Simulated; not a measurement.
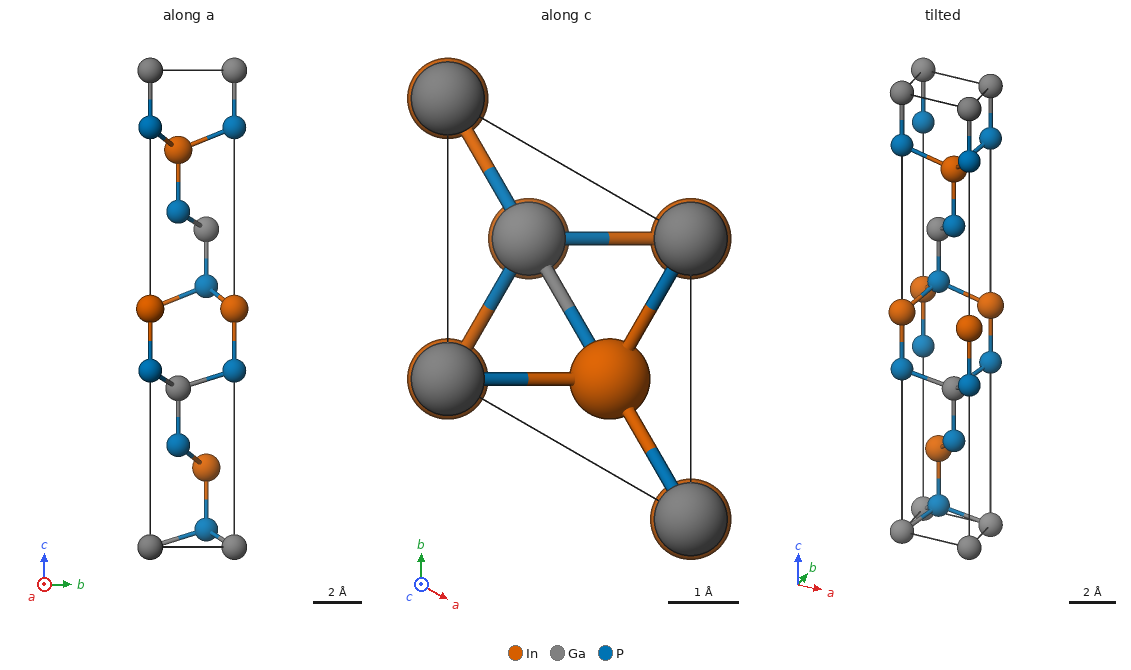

This ball-and-stick model is shown along the a axis, along the c axis and slightly off an axis. The conventional unit cell is outlined; an atom on or near a face, edge or corner is repeated at each equivalent position.

> What composition does the cell have?

InGaP2. The cell holds 3 In, 3 Ga, 6 P, counting shared atoms by their share.

> Identify the space group.

R3m (No. 160), with In on 3a, Ga on 3a, P on 3a and P on 3a.

> What are the neighbours of In?

Each In has four P in a tetrahedral arrangement at about 2.5 to 2.6 Å.

> Describe the bonded network.

The bonds build a three-dimensional framework.

It goes back to a structure listed in the Materials Project. Earlier steps of the study may have refined or changed the cell and positions. It was set up as input for a calculation with the program.

The r2SCAN single point behind this (4 atoms in its input) lasted 0.43 s of wall time on one thread of virtual AMD Turin (Zen 5), with a peak memory of 0.099 GiB. The host was shared with other jobs. The program was a development build.
